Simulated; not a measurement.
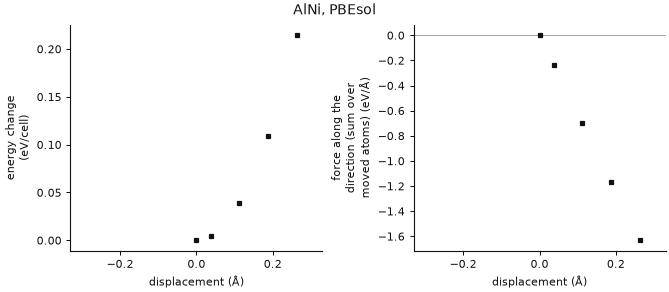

The plot gives the computed energy change and force along the direction (sum over moved atoms) against displacement for AlNi, space group P4/mmm (No. 123).

The given structure:
```xyz
2
Lattice="2.0213 -2.0213 0.0000 2.0213 2.0213 0.0000 0.0000 0.0000 2.8694" Properties=species:S:1:pos:R:3 pbc="T T T"
Al    0.0000    0.0000    0.0000
Ni    2.0213    0.0000    1.4347
```

How it was computed, with an electronic-structure code: all atoms of one element of a crystal moved along a line, all else fixed, by plane-wave density functional theory with PAW datasets, free energies less that of the undisturbed cell; scalar-relativistic. Level: PBEsol, no spin polarisation.

- wave cutoff: 420 eV
- k mesh: 20×20×20
- occupations: Gaussian
- smearing width: 0.15 eV
- k shift: (0, 0, 0) (mesh steps)
- start: relaxed
- moved element: Al
- direction: (0, 0, 1) (Cartesian unit vector)

The points at displacement −0.225, −0.075, 0.15 and 0.3 follow from computed ones by symmetry.

The points at displacement −0.3000 Å, −0.2250 Å, −0.1500 Å, −0.0750 Å, 0.0750 Å, 0.1500 Å, 0.2250 Å and 0.3000 Å are left out of the plot. What values does the calculation give there?

| displacement (Å) | energy change (eV/cell) | force along the direction (sum over moved atoms) (eV/Å) |
| --- | --- | --- |
| −0.3000 | 0.2798 | 1.86 |
| −0.2250 | 0.1575 | 1.40 |
| −0.1500 | 0.0700 | 0.93 |
| −0.0750 | 0.0175 | 0.47 |
| 0.0750 | 0.0175 | −0.47 |
| 0.1500 | 0.0700 | −0.93 |
| 0.2250 | 0.1575 | −1.40 |
| 0.3000 | 0.2798 | −1.86 |

Keep in mind: no spin polarisation, a magnetic state may lie lower.

Run times: 9 of the runs behind this (PBEsol single point; inputs of 2 atoms) took 9.7 to 21 s of wall time each (median 15 s), on one thread of Intel Xeon 6975P-C (Granite Rapids). Launch command: `dft run input.yaml --threads 1 --pin off --max-ram 2560MiB --backend cpu --events-out ev --progress --plain --runs-dir out`. The hosts were shared, so the times are rough. The program was a development build.
